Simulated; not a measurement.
Here is a crystal structure:

```cif
data_structure
_symmetry_space_group_name_H-M 'P 1'
_symmetry_Int_Tables_number 1
_cell_length_a 5.6283
_cell_length_b 5.6283
_cell_length_c 5.6214
_cell_angle_alpha 92.414
_cell_angle_beta 87.586
_cell_angle_gamma 92.481
_cell_volume 177.60
loop_
_atom_site_label
_atom_site_type_symbol
_atom_site_fract_x
_atom_site_fract_y
_atom_site_fract_z
_atom_site_occupancy
Ge1 Ge 0.25296 0.24740 0.25296 1
Ge2 Ge 0.49740 0.00296 0.49704 1
Ge3 Ge 0.25296 0.74740 0.75296 1
Ge4 Ge 0.49740 0.50296 0.99704 1
Ge5 Ge 0.75296 0.24740 0.75296 1
Ge6 Ge 0.99740 0.00296 0.99704 1
Ge7 Ge 0.75296 0.74740 0.25296 1
Ge8 Ge 0.99740 0.50296 0.49704 1
```

Question: Before looking at a picture, describe the arrangement of atoms.

Answer: The element is germanium. Strictly the space group is R-3m (No. 166, within 0.01 Å). It is a distorted form of a face-centred cubic structure, space group Fd-3m (No. 227) within 0.45 Å: diamond. The cell holds eight atoms. The neighbours of Ge are four Ge in a tetrahedral arrangement at 2.42 to 2.48 Å. The bonds build a three-dimensional framework.

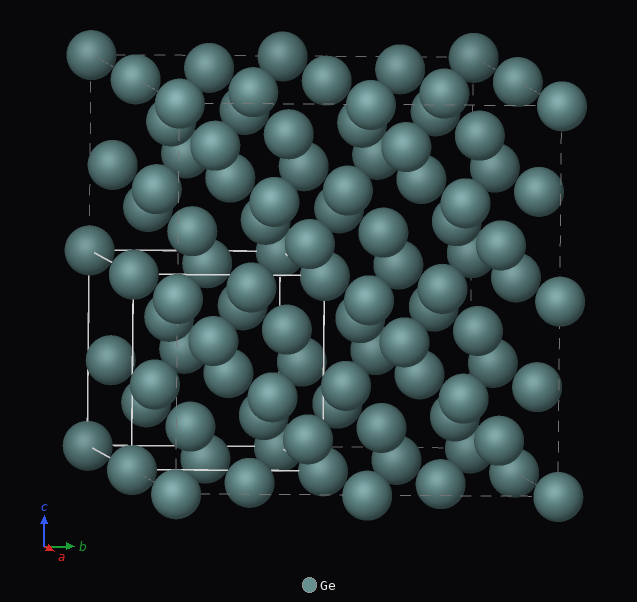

The figure gives a spheres-only picture of the atoms, viewed slightly off an axis. Solid lines give the drawn cell (a repeat of the simulation cell), repeated here 2×2×2 times. Colours: germanium teal.

Starting structure: a structure based on an entry of the Crystallography Open Database. The cell was then strained or its atoms displaced on purpose. A calculation with the program used it as input.

At this level of theory the run's own cell isn't at rest (compressed, at 5 GPa), so its distances can differ from those at equilibrium, the more so the softer the solid.

Run time: the PBE single point behind this (2 atoms in its input) took 6.5 s of wall time on one thread of Arm Neoverse V2, with a peak memory of 0.41 GiB. The command was `dft run input.yaml --threads 1 --pin off --max-ram 2560MiB --backend cpu --events-out ev --progress --plain --runs-dir out`. The host was shared with other jobs. The program was a development build.
